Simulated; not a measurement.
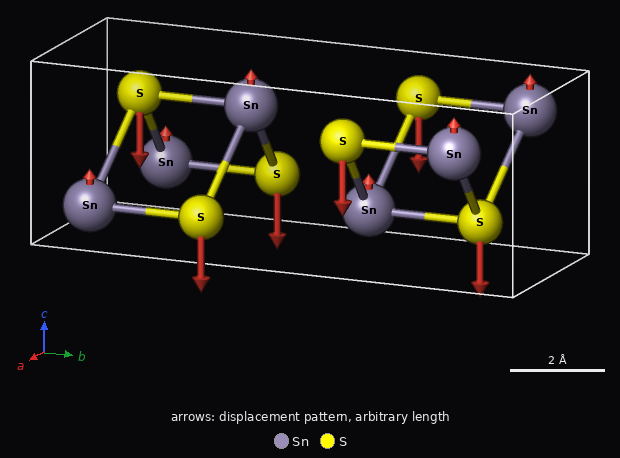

The lowest optical mode of solid SnS at 0.98 times its rest volume, space group Cmcm (No. 63), at the zone centre. Displacements are drawn as red arrows; their common scale and sign are arbitrary. Style: ball-and-stick. Shown: the conventional cell (2 times the calculation's cell), slightly off an axis. Lengths and directions refer to the drawn axes.

These are results of DFT PBE+D3(BJ), scalar-relativistic, plane waves, PAW, not measurements. Set-up: plane-wave cutoff 420 eV; k-point mesh 10 × 10 × 10; occupations gaussian; smearing width 0.02 eV; no spin polarisation.

Frequencies are those without the non-analytic (LO–TO) term.

Is the structure stable against all modes at this point?

Answer. No. This is the B₁u mode at 57i cm⁻¹, the lowest optical level, infrared-active by symmetry. The S sublattice moves against the Sn sublattice, along c; the kinetic energy is shared as S 79 %, Sn 21 %. The frequency is imaginary, so the structure is unstable against this distortion. Freezing in the drawn pattern lowers the space group from Cmcm to Cmc2₁ (No. 36).

Time and hardware: the PBE+D3(BJ) phonon run behind this took 52 s of wall time on 2 threads of AMD EPYC 9R45 (Zen 5), with a peak memory of 1.7 GiB. Command: `dft run input.yaml --threads 2 --pin off --max-ram 7168MiB --backend cpu --events-out ev --progress --plain --runs-dir out`. The host was shared, so the time is rough. The program was a development build.
